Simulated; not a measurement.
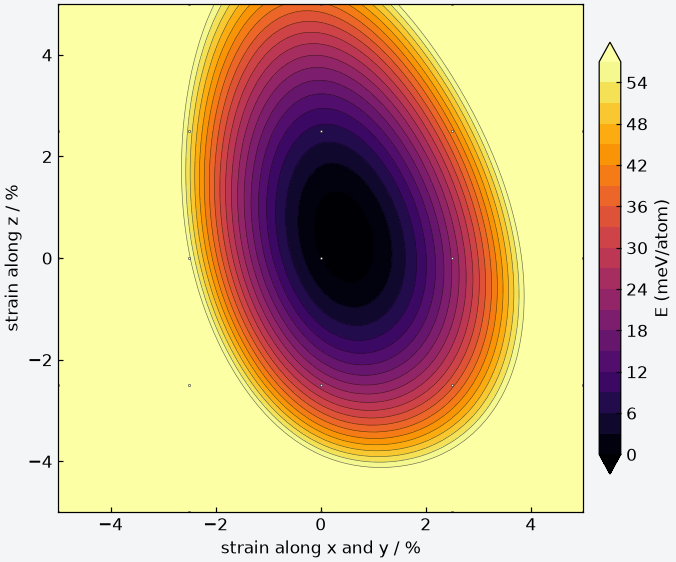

TaN (Fm-3m, No. 225; 2 atoms in the cell). The cell is strained homogeneously, by one strain along x and y and another along z, with fractional coordinates fixed (x, y and z along the cube axes). First axis: strain along x and y. Second axis: strain along z. The scan uses a 5 × 5 grid. Energies: meV/atom, counted from the lowest grid point. The reference cell is the one listed in the database, not relaxed at this level. Computed with DFT PBEsol, scalar-relativistic, plane waves, PAW. Settings: cutoff 420 eV, k-mesh 18×18×18, gaussian smearing 0.15 eV, no spin polarisation.

The picture shows filled contours, dots at the grid points, one colour for all values above the top of the scale. Between grid points the surface is interpolated.

Q: Estimate the clamped-ion elastic constants that this map fixes.

A: With the cell volume of 20.7 Å³, the curvatures of the interpolated surface at its minimum give C₁₁ + C₂₂ + 2C₁₂ ≈ 1900 GPa, C₃₃ ≈ 780 GPa and C₁₃ + C₂₃ ≈ 290 GPa (clamped ions, Cartesian axes of the cell). A stretch of 1 % along z with free sides (kept equal in x and y) would change the in-plane lengths by about −0.16 %.
